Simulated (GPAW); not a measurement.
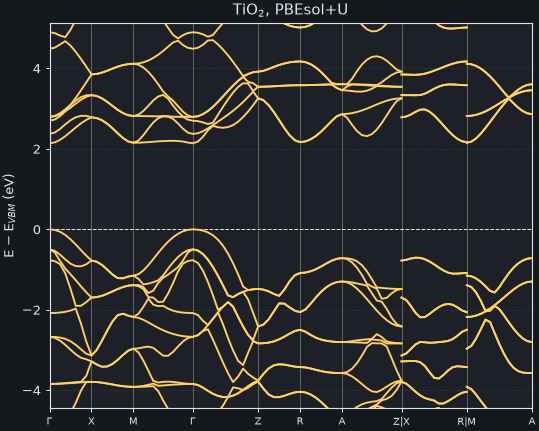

Band structure. Energies are counted from the top of the valence band.

Input of the run:

```python
from ase import Atoms
from ase.dft.bandgap import bandgap
from ase.io import write
from ase.units import GPa
from gpaw import GPAW, PW, setup_paths

setup_paths.insert(0, '.')

atoms = Atoms(['Ti', 'Ti', 'O', 'O', 'O', 'O'],
              cell=[[4.5998373239, 0.0, 0.0],
                    [0.0, 4.5998373239, 0.0],
                    [0.0, 0.0, 2.95921356]],
              scaled_positions=[[0.0, 0.0, 0.5],
                                [0.5, 0.5, 0.0],
                                [0.30432132, 0.30432132, 0.5],
                                [0.19567868, 0.80432132, 0.0],
                                [0.80432132, 0.19567868, 0.0],
                                [0.69567868, 0.69567868, 0.5]],
              pbc=True)

calc = GPAW(mode=PW(800),
            xc='PBEsol',
            kpts={'size': (4, 4, 7), 'gamma': True},
            occupations={'name': 'fermi-dirac', 'width': 0.05},
            setups={'Ti': ':d,2.0'},
            nbands=43,
            convergence={'density': 1e-05, 'energy': 1e-05},
            maxiter=150,
            txt='gpaw.txt')
atoms.calc = calc
energy = atoms.get_potential_energy()
forces = atoms.get_forces()
stress = atoms.get_stress()
calc.write('gs.gpw')
write('result.traj', atoms)
print(f'Energy: {energy:.6f} eV')
print('Forces (eV/A):')
print(forces.round(4))
print('Stress (GPa):', (stress / GPa).round(3))
print('Fermi level:', round(calc.get_fermi_level(), 4), 'eV')
print(f'Gap: {bandgap(calc)[0]:.4f} eV, direct: {bandgap(calc, direct=True)[0]:.4f} eV')

path = atoms.cell.bandpath('GXMGZRAZ,XR,MA', npoints=100, eps=1e-4)
bs_calc = calc.fixed_density(kpts=path, symmetry='off', nbands=61,
                             convergence={'bands': 'CBM+6.0', 'eigenstates': 1e-6}, txt='bands.txt')
bs = bs_calc.band_structure()
bs.write('bs.json')
print(f'Gap on the path: {bandgap(bs_calc)[0]:.4f} eV')
```

System: rutile TiO$_{2}$, space group P4_2/mnm (No. 136), 6 atoms in the cell.

Method: PBEsol, Ti d U = 2 eV, PAW data sets generated in the run's folder for this functional, no spin polarisation, no spin-orbit coupling, 4×4×7 k mesh, 800 eV cutoff, Fermi-Dirac smearing of 0.05 eV (GPAW).

Metal, semiconductor or insulator, and what is the gap?

The material is gapped. The gap along this path is 2.14 eV and direct: both edges lie at Γ. At M the lowest conduction band lies only 0.01 eV higher.

How much do the top valence band and the lowest conduction band disperse along the path?

The top valence band spans 1.7 eV and the lowest conduction band 1.1 eV.

The cell is a database's computed one.

Time and hardware: the PBEsol+U band structure behind this (6 atoms in its input) took 2.8 min on one thread of Arm Neoverse V2. The host was shared with other jobs, which can slow a run.
